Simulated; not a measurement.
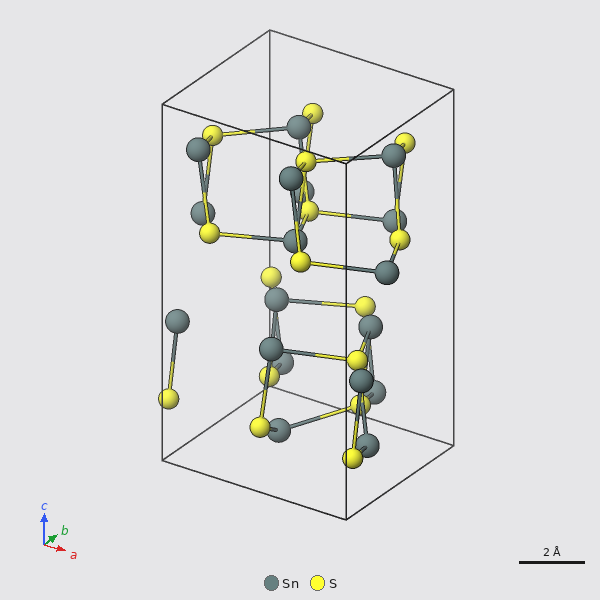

Shown here is a ball-and-stick view of the crystal, taken slightly off an axis. The wireframe shows the supercell. The host is SnS, in a cell of 32 sites, and the cell carries a charge of +1.

Spot the defect.

Answer. A sulfur vacancy. Around the empty site lie two Sn at about 2.7 Å.

Results below were computed with DFT PBE, scalar-relativistic, plane waves, PAW; the settings were 420 eV cutoff, 2×2×2 k-mesh, Gaussian smearing of 0.01 eV, collinear spins.

Does the defective cell carry a moment?

Answer. No net moment in this solution; with an odd number of electrons that comes from partly filled bands.

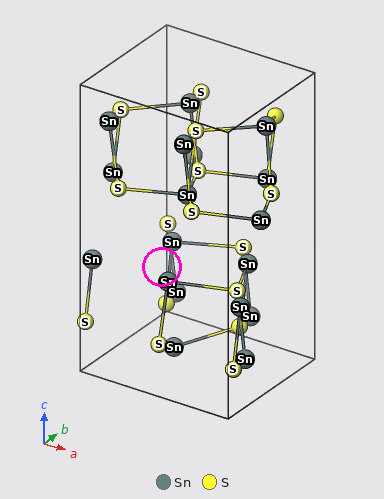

The same cell with a ring at the defect's site.

The atoms were relaxed in the host's cell with DFT PBE, scalar-relativistic, plane waves, PAW.

The PBE relaxation behind this (31 atoms in its input) needed 15 min of wall time on 4 threads of Intel Xeon at 2.5 GHz (Skylake/Cascade Lake), with a peak memory of 4.2 GiB. The machine was shared, and the program was a development build.
